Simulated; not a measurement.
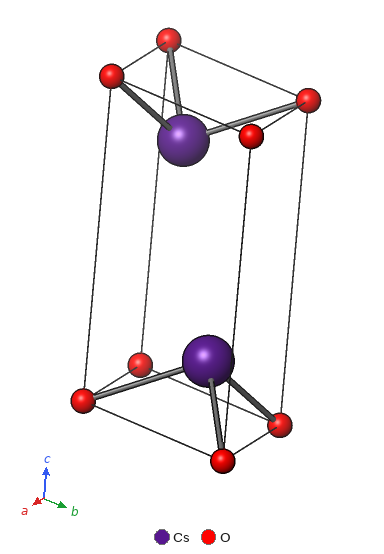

The figure gives a ball-and-stick picture of the atoms, viewed slightly off an axis. Lines trace the edges of the simulation cell.

```xyz
3
Lattice="2.1311 3.6911 0.0000 -2.1311 3.6911 0.0000 0.0000 -2.4607 6.3391" Properties=species:S:1:pos:R:3 pbc="T T T"
Cs    0.0000    0.0000    4.8684
Cs    0.0000    4.9215    1.4707
O     0.0000    0.0000    0.0000
```

The calculation: DFT, PAW plane waves, PBE, with 420 eV cutoff, a 7×7×7 mesh of k-points, Gaussian smearing of 0.15 eV, no spin polarisation.

> Predict the Bader charges.

Cs +0.69 e; O -1.37 e.

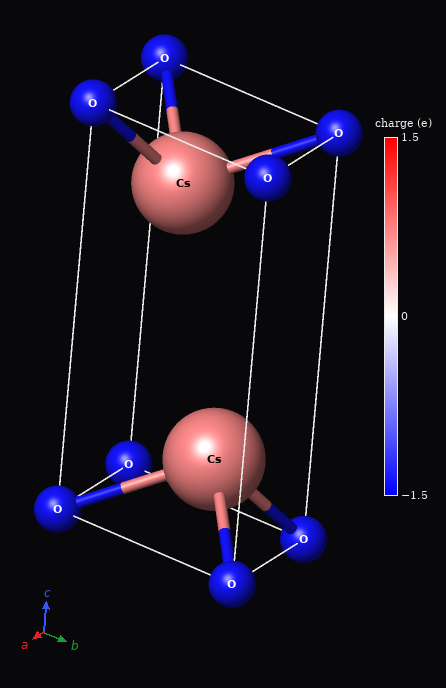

The atoms coloured by those charges.

Where the cell comes from: a structure as deposited in the Crystallography Open Database, scaled to 100.4 % of the listed volume. No relaxation was applied. It was run through an electronic-structure code as a DFT input.

Cost: the run behind this (3 atoms in its input) took 14 s on one thread (processor not recorded). The program was a development build.
